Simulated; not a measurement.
System: SiC, space group P6_3mc (No. 186).

Input of the run:
```
crystal:
  lattice:
    - [3.0759438464, 0.0, 0.0]
    - [-1.5379719232, 2.6638455116, 0.0]
    - [0.0, 0.0, 5.0477648899]
  atoms:
    - { symbol: Si, position: [0.3333333333, 0.6666666667, 0.0045894448] }
    - { symbol: Si, position: [0.6666666667, 0.3333333333, 0.5045894448] }
    - { symbol: C, position: [0.3333333333, 0.6666666667, 0.3804105552] }
    - { symbol: C, position: [0.6666666667, 0.3333333333, 0.8804105552] }
basis:
  ecutwfc: 420
kpoints:
  mp_grid: { grid: [12, 12, 6] }
hamiltonian:
  xc: pbesol
scf:
  occupations: { method: fixed }
output:
  eigenvalues: true
phonons:
  method: dfpt
  dielectric: true
  rigid_motions: translations
  raman: true
  eigenvectors: true
```

Launched with:
```bash
dft run input.yaml --threads 1 --pin off --max-ram 4096MiB --backend cpu --events-out ev --progress --plain --runs-dir out
```

Method: static Raman activity and infrared intensity of zone-centre phonons of an insulator with atoms at rest in the given cell, summed over the level, zero field, imaginary frequencies are negative, field response on a mesh refined by the program; plane waves with PAW datasets. Level: PBEsol, no spin polarisation.

wave cutoff 420 eV; k mesh 12×12×6; occupations fixed; pressure 0 GPa.

What does the calculation give for the infrared and Raman spectrum of the zone-centre phonons?

The strongest infrared line is at 789.9 cm⁻¹, followed by 760.6 (58 % of it). The strongest Raman line is at 760.6 cm⁻¹, followed by 756.6 (34 % of it) and 789.9 (29 % of it). Two levels are active in both spectra, which rules out an inversion centre.

| frequency (cm⁻¹) | degeneracy | infrared ((D/Å)²/amu) | Raman (Å⁴/amu) |
| --- | --- | --- | --- |
| 253.3 | 2 | 0 | 0.18 |
| 590.5 | 1 | 0 | 0 |
| 756.6 | 2 | 0 | 23.4 |
| 760.6 | 1 | 45.5 | 68.3 |
| 789.9 | 2 | 78.8 | 19.5 |
| 825.5 | 1 | 0 | 0 |

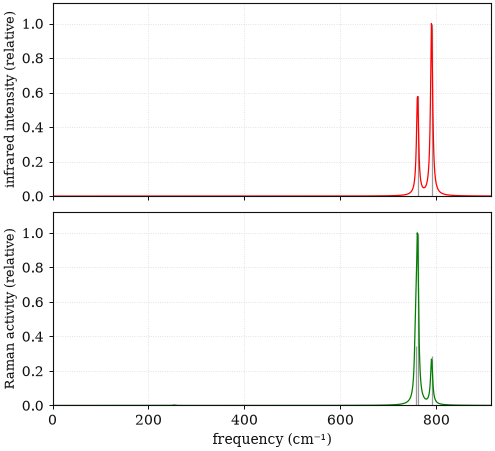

Lines are broadened by Lorentzians of 5.2 cm⁻¹ full width; each panel is scaled to its strongest line. These are zero-field (TO) frequencies; inactive modes don't show.

Run time: the PBEsol phonon run behind this took 9.6 min of wall time on one thread of AMD EPYC 7R43 (Zen 3), with a peak memory of 1.6 GiB. The host was shared, and the program was a development build.
